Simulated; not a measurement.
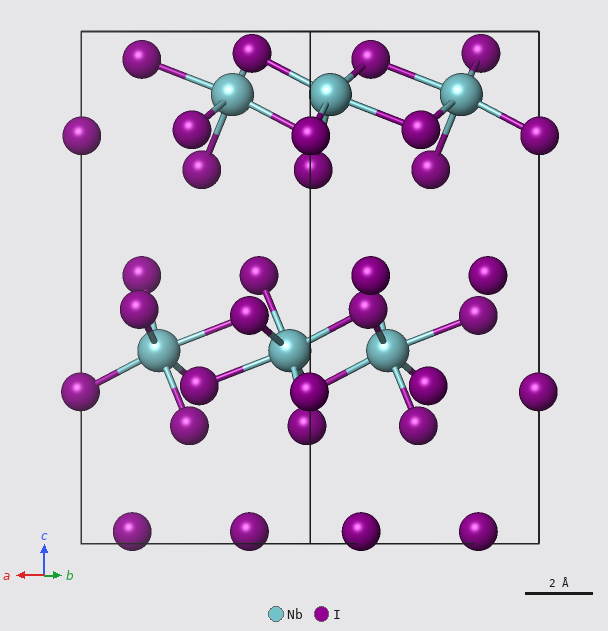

A ball-and-stick rendering, viewed along [110]. The edges of the conventional unit cell are marked.

Edges and angles: a = 7.804 Å, b = 14.404 Å, c = 15.352 Å, α = 90.00°, β = 90.00°, γ = 90.00°.

The composition is NbI4.

Question: What are the crystal system and the lattice centring?

Answer: Base-centred orthorhombic.

Question: How many neighbours does Nb have, and of what kind?

Answer: Six I in a distorted octahedral arrangement at about 2.7 to 2.9 Å. Some metal-metal contacts may not be counted.

Question: How far does the bonding extend?

Answer: The bonds build NbI4 chains along [100].

Starting structure: a structure listed in the Materials Project. The structure drawn was relaxed with DFT PBE, scalar-relativistic, plane waves, PAW.

Timing: the PBE cell relaxation behind this (20 atoms in its input) took 4.6 min of wall time on 4 threads of Intel Xeon 6975P-C (Granite Rapids), with a peak memory of 6.2 GiB. The host was shared, and the program was a development build.
